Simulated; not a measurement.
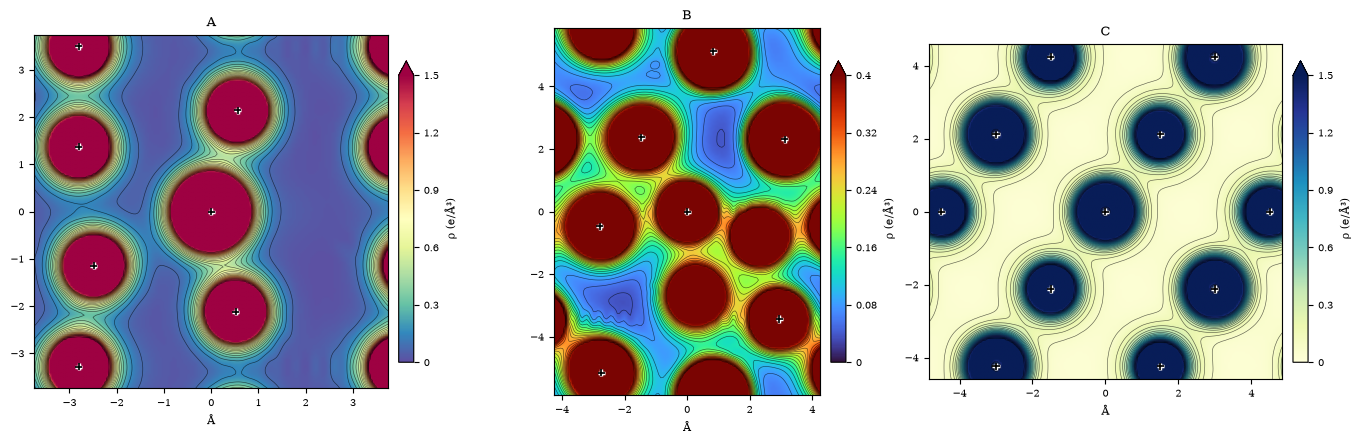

The valence charge density (pseudo) of 3 systems, each on a plane through atoms (crosses mark nuclei in the plane).

Theory: DFT PBE, scalar-relativistic, plane waves, PAW.

System 1: LaCu2Sn2 (amorphous cell), the (011̄) plane of the calculation cell. Not relaxed (largest force 1.0 eV/Å); computed without spin polarisation.

```
Cu La Sn
1.0
     7.81170    0.00000    0.00000
     0.00000    7.81170    0.00000
     0.00000    0.00000    7.81170
Cu La Sn
8 4 8
Direct
  0.73782 0.04112 0.81741
  0.16729 0.99707 0.39217
  0.35200 0.80767 0.19937
  0.65960 0.26592 0.06760
  0.35971 0.36261 0.11790
  0.64043 0.93289 0.13880
  0.23161 0.78839 0.89908
  0.55573 0.29462 0.71564
  0.17392 0.45142 0.74519
  0.46659 0.83258 0.57467
  0.80634 0.16407 0.43140
  0.75847 0.59280 0.30694
  0.00862 0.87626 0.67213
  0.17255 0.55570 0.35373
  0.52751 0.62048 0.96520
  0.98469 0.92676 0.10236
  0.38511 0.25585 0.44167
  0.00257 0.31556 0.07908
  0.39686 0.07345 0.91984
  0.77632 0.54827 0.70111
```

System 2: SrO, the (100) plane of the calculation cell. Space group Fm-3m; a cell that goes back to a database of computed crystals (as listed there, or changed since), not necessarily the ambient phase.

```
Sr O
1.0
     5.19490   -5.19490    5.19490
    -5.19490    5.19490    5.19490
    -5.19490   -5.19490   -5.19490
Sr O
16 16
Direct
  0.25000 0.00000 0.25000
  0.50000 0.00000 0.00000
  0.75000 0.00000 0.75000
  0.00000 0.25000 0.25000
  0.25000 0.25000 0.00000
  0.00000 0.00000 0.50000
  0.75000 0.50000 0.25000
  0.50000 0.25000 0.75000
  0.75000 0.25000 0.50000
  0.00000 0.50000 0.00000
  0.50000 0.75000 0.25000
  0.25000 0.50000 0.75000
  0.75000 0.75000 0.00000
  0.50000 0.50000 0.50000
  0.00000 0.75000 0.75000
  0.25000 0.75000 0.50000
  0.25000 0.25000 0.50000
  0.50000 0.25000 0.25000
  0.75000 0.25000 0.00000
  0.00000 0.50000 0.50000
  0.25000 0.50000 0.25000
  0.00000 0.25000 0.75000
  0.75000 0.75000 0.50000
  0.50000 0.50000 0.00000
  0.75000 0.50000 0.75000
  0.00000 0.75000 0.25000
  0.50000 0.00000 0.50000
  0.25000 0.75000 0.00000
  0.75000 0.00000 0.25000
  0.50000 0.75000 0.75000
  0.00000 0.00000 0.00000
  0.25000 0.00000 0.75000
```

System 3: GdZn7F16 (cell charge +1, with a compensating background) (cell with a defect), the (001) plane of the calculation cell. Spin-polarised.

> Which map belongs to which system?

Panel A is system 3, GdZn7F16: the plane holds Gd, Zn and F. Gd–F (2.18 Å): ρ is about 0.58 e/Å³ halfway. Panel B is system 1, LaCu2Sn2: the plane holds Cu, La and Sn. Panel C is system 2, SrO: the plane holds Sr and O. Sr–O (2.60 Å): the density is about 0.22 e/Å³ at the midpoint.

Wall times: PBE single point (2 runs, 20 to 32 atoms), 3.3 to 38 s each on 8 threads of Arm Neoverse V2; PBE relaxation (24 atoms), 75 s on 8 threads of Arm Neoverse V1. Launch command: `dft run input.yaml --threads 8 --pin off --max-ram 14336MiB --backend cpu --events-out ev --progress --plain --runs-dir out`. The times give a sense of scale, and aren't a controlled comparison. The hosts were shared with other jobs. The program was a development build.
